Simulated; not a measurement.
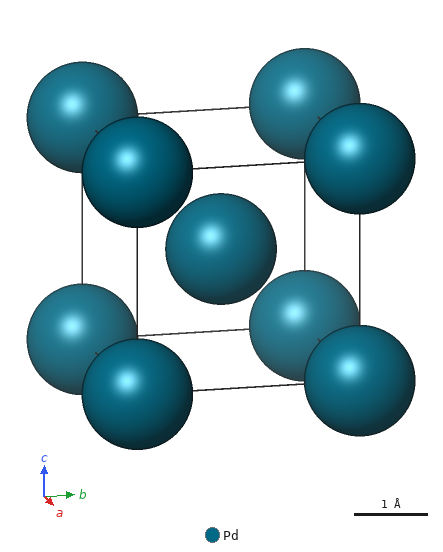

Reference structure: a symmetric starting cell of Pd. Style: spheres-only. Shown: the conventional cell (2 times the calculation's cell), slightly off an axis. Lengths and directions refer to the drawn axes.

Level of theory: DFT PBEsol, scalar-relativistic, plane waves, PAW. Settings: plane-wave cutoff 420 eV; k-point mesh 16 × 16 × 16; occupations gaussian; smearing width 0.1 eV; no spin polarisation.

Now this is done to it. The cell is strained by +9.3 % along c and +0.3 % across it (volume +10.0 %), the atoms keeping their fractional coordinates. No relaxation follows. The starting cell wasn't computed here and needn't be at equilibrium, so the pressure needn't be due to the change alone.

What does the calculation give for the changed structure?

The pressure is −20.2 GPa (not all of it need come from the change, since the unchanged cell can be under pressure at this level too). The principal stresses (compression positive) are −19.0 GPa along c and −20.7 GPa across it. All forces vanish by symmetry. Among the bonded contacts that change: Pd–Pd 3.145 → 3.154 to 3.437 Å, Pd–Pd 2.723 → 2.816 Å. The space group (tolerance 0.01 Å) goes from Im-3m (No. 229) to I4/mmm (No. 139).

Drawn alike, the variant:

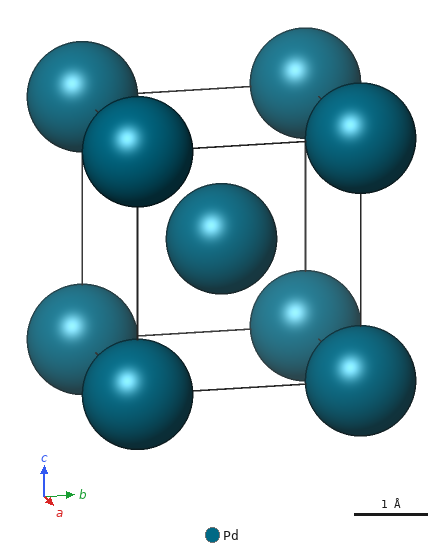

Cost: the PBEsol single point behind this took 9.4 s of wall time on one thread (processor not recorded). The command was `dft run input.yaml --threads 1 --pin off --max-ram 1331MiB --backend cpu --events-out ev --progress --plain --runs-dir out`. The program was a development build.
